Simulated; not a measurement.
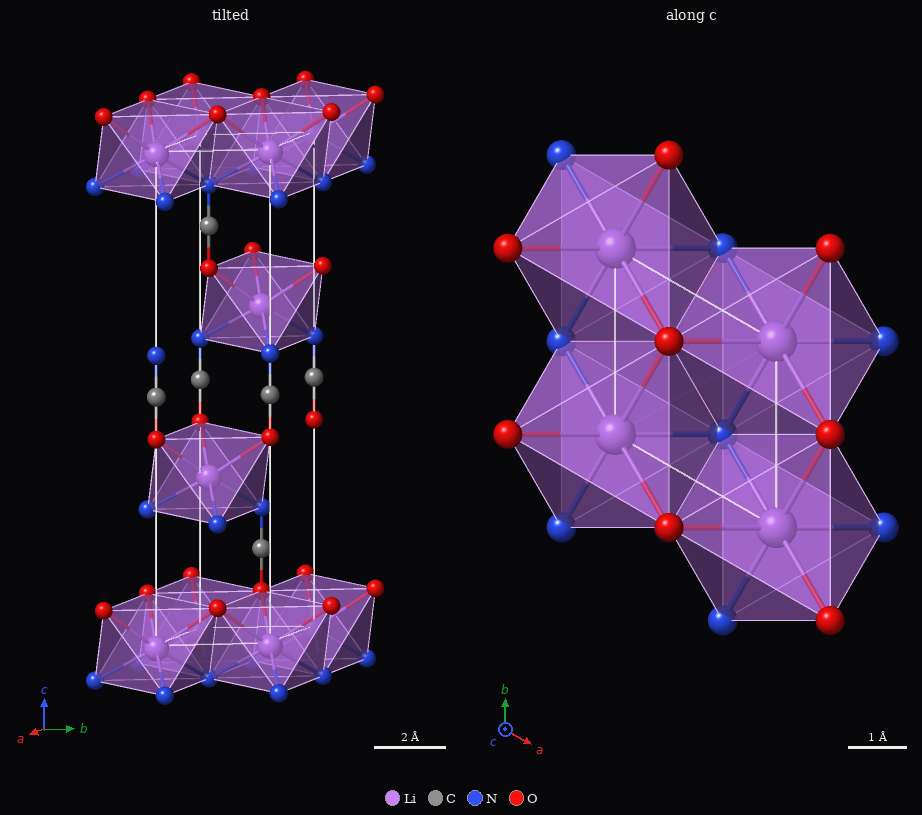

The crystal in a polyhedral representation, seen slightly off an axis and along the c axis. The frame is the conventional unit cell; atoms at its boundary are shown with their periodic copies. Some atoms of the next cells are drawn as well.

LiCNO, space group R3m (No. 160), a = 3.235 Å, b = 3.235 Å, c = 14.108 Å, α = 90.00°, β = 90.00°, γ = 120.00°. It derives from a structure listed in the Materials Project. The cell was then strained or its atoms displaced on purpose. The program was used for an electronic-structure calculation on it.

This one geometry was computed with an electronic-structure code (DFT, plane waves, PAW) at three levels of theory: PBE, r2SCAN and HSE06. It was relaxed with r2SCAN and then strained.

Q: Which level gives the highest pressure at this volume, and what does that say about its equilibrium volume?

A: Highest: PBE (4.5 GPa), which points to the largest equilibrium volume. Lowest, with the smallest volume: HSE06 (0.0 GPa). Levels within 0.5 GPa of each other can't be told apart.

Q: How does the band gap change with the level of theory?

A: PBE: a gap of 4.91 eV, indirect; r2SCAN: a gap of 5.36 eV, indirect; HSE06: a gap of 6.34 eV, indirect.

Q: Collect the results in a table.

A:
| level | cutoff (eV) | k-mesh of the run's cell | gap (eV) | pressure (GPa) |
| --- | --- | --- | --- | --- |
| PBE | 420 | 10×10×10 | 4.91 | 4.5 |
| r2SCAN | 500 | 10×10×10 | 5.36 | 0.7 |
| HSE06 | 420 | 6×6×6 | 6.34 | 0.0 |

Gaps are taken on the k-mesh, the band path or extra points of each run.

Wall time of the runs with 4 atoms in the input: PBE single point, 2.1 s; r2SCAN single point, 6 s; HSE06 single point, 45 s. They ran on 4 threads of Arm Neoverse V2. Launch command: `dft run input.yaml --threads 4 --pin off --max-ram 4608MiB --backend cpu --events-out ev --progress --plain --runs-dir out`. This isn't a like-for-like benchmark. The hosts were shared, and the program was a development build.
